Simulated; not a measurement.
**Run report: Si4C5, geometry relaxation (part 1 of 4)**

- system: Si4C5 (slab, 9 atoms in the cell)
- method: DFT LDA, scalar-relativistic, plane waves, PAW, PAW set soft_1, spin-polarised

The structure derives from an entry of the Crystallography Open Database. The input holds or restrains some coordinates. Forces given for the steps count only the free coordinates. Figures and captions count atoms from 1; the log counts them from 0 in places.

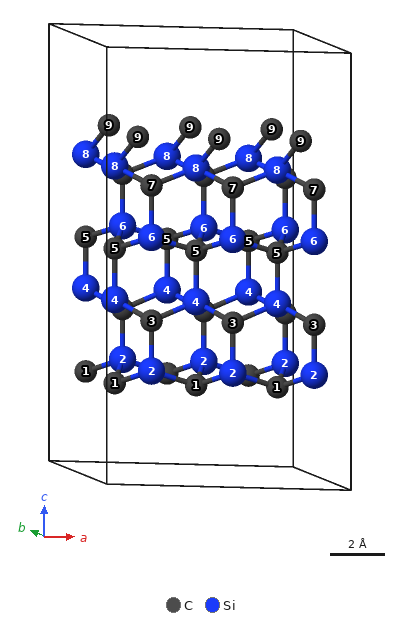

Fig. 1: The starting structure (ball-and-stick view of the 3 × 2 repeat of the cell, with the vacuum cut short, seen slightly off an axis; atoms are numbered from 1 in the order of the input). An atom can appear more than once, as a periodic image.

**Results in brief**

```csv
quantity,value
outcome,converged under the restraints of the input
electrons treated,36
free energy,−3643.4525 eV
"work function, top face",6.82 eV
"work function, bottom face",6.34 eV
Fermi energy,1.257 eV
gap on the k-point mesh,none (metallic)
net moment of the cell,0.98 μB
integrated absolute moment,1.00 μB
final volume,191.22 Å³
work function (upper face),6.82 eV
"largest force (length of the vector) at the end, held atoms and coordinates included",3.292 eV/Å
hardware,"1 thread of AMD EPYC (Zen 3), 32 GiB of memory available, shared host"
wall time,6.8 min
peak memory,0.66 GiB
```

**Notes**

Notes on the run: the PAW datasets were made with another functional.

**The input**
```yaml
crystal:
  lattice:
    - [3.0563072983, 0.0, 0.0]
    - [-1.5281536492, 2.6468397621, 0.0]
    - [0.0, 0.0, 23.6378374631]
  atoms:
    - { symbol: C, position: [0.3333333333, 0.6666666667, 0.1692202176] }
    - { symbol: Si, position: [0.6666666667, 0.3333333333, 0.1955786881] }
    - { symbol: C, position: [0.6666666667, 0.3333333333, 0.2753282571] }
    - { symbol: Si, position: [0.3333333333, 0.6666666667, 0.3016867276] }
    - { symbol: C, position: [0.3333333333, 0.6666666667, 0.3826369403] }
    - { symbol: Si, position: [0.6666666667, 0.3333333333, 0.4074705945] }
    - { symbol: C, position: [0.6666666667, 0.3333333333, 0.4898183375] }
    - { symbol: Si, position: [0.3333333333, 0.6666666667, 0.5134918743] }
    - { symbol: C, position: [0.5, 1.3333333333, 0.5661978226], spin: 2.0 }
basis:
  ecutwfc: 420
kpoints:
  mp_grid: { grid: [9, 9, 1] }
hamiltonian:
  xc: lda
  pseudopotentials: { kind: paw, paw: { folder: soft_1 } }
scf:
  occupations: { method: gaussian, width: 0.05 }
output:
  forces: true
  eigenvalues: true
  populations: true
magnetization:
  spin_polarized: true
relax:
  adjacent_minimum: "off"
  f_tol: 0.025
  max_steps: 16
  constraints: [{ sites: [0, 1, 2, 3, 4, 5, 6, 7] }, { sites: [8], fix: xy }]
efield:
  axis: 3
  dipole_correction: true
  ramp_width: 0.04
```

Launched with:
```bash
dft run input.yaml --threads 1 --pin off --max-ram 3072MiB --backend cpu --events-out ev --progress --plain --runs-dir out
```

**What the program printed**
```
Warning: [file] the record states the generating functional pbe (its physics header spells it `PBE`), which answers neither for hamiltonian.xc's functional nor for the lda family's — results may be inconsistent (PPs are generated against a specific XC)
Warning: [file] the record states the generating functional pbe (its physics header spells it `PBE`), which answers neither for hamiltonian.xc's functional nor for the lda family's — results may be inconsistent (PPs are generated against a specific XC)
Engine: dft, x86_64-unknown-linux-gnu
Pseudopotentials: kind: paw
Pseudopotential: C, paw, valence charge 4, recommended cutoff 420 eV (normal), [file]
Pseudopotential: Si, paw, valence charge 4, recommended cutoff 420 eV (normal), [file]
Functional definition: SPW92
  exchange = slater_x
  correlation = pw_c
Crystal: 9 atoms, lattice volume = 191.220 Å³
Basis set: ecut = 420 eV, 3703 PW (Γ)
Bands: 28, of which v1, the nominal top of the filled ones, is band 18 counted from 1 (17 counted from 0)
Symmetry: 1 space group operations
k-points: 41 of 81 (time reversal used)
Non-local potential: C, projectors of the file, l = 0: 2, l = 1: 2, l = 2: 1
Non-local potential: Si, projectors of the file, l = 0: 2, l = 1: 2, l = 2: 1
PAW form: soft (Blöchl's): semilocal exchange-correlation on the pseudo side does not see the compensation charge
PAW frozen core: C, regenerated for the run's functional, and the local potential with it (the file was generated under x = pbe(κ = 0.804, μ = 0.2195149727645171), c = pbe(β = 0.06672455060314922))
PAW frozen core: Si, regenerated for the run's functional, and the local potential with it (the file was generated under x = pbe(κ = 0.804, μ = 0.2195149727645171), c = pbe(β = 0.06672455060314922))
PAW one-centre angular grid: C, 110 points (default); XC on 64 Gauss nodes
PAW one-centre angular grid: Si, 110 points (default); XC on 64 Gauss nodes
Initial density: superposition of atomic densities (neutral atoms: chi_scale 0, normalization atom)
Starting moments: Σ|m| = 2 μB on 1 of 9 sites
Initial wavefunctions: pseudopotential atomic-orbital guess
Functional: x = slater, c = lda
```
